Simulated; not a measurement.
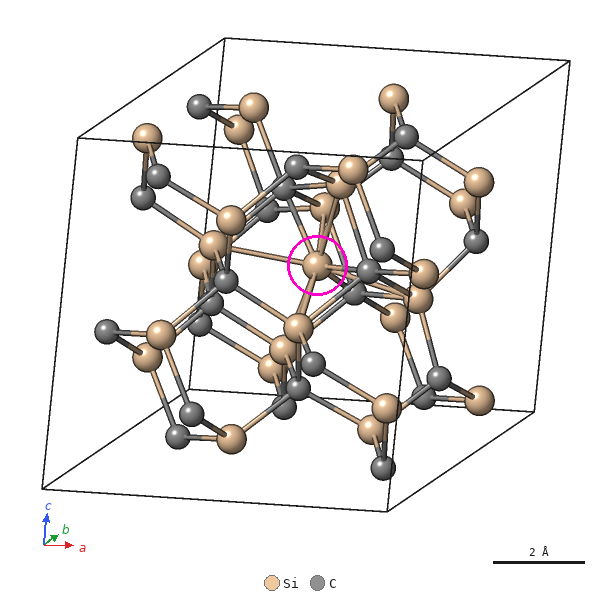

The image is a ball-and-stick drawing of a crystal, viewed from a general direction. Thin lines show the supercell, with boundary atoms drawn in all their periodic places. The host is SiC, in a cell of 48 sites, and the cell is neutral. A ring marks the defect's site.

**Identify the point defect.**

An interstitial silicon atom. It is bonded to six Si and three C (about 2.3 Å to Si, 1.9 Å to C).

The atoms were relaxed in the host's cell with the program, DFT PBE, scalar-relativistic, plane waves, PAW.

Timing: the PBE relaxation behind this (49 atoms in its input) took 54 s of wall time on 4 threads of Arm Neoverse V1, with a peak memory of 1 GiB. The machine was shared, so the time is rough. The program was a development build.
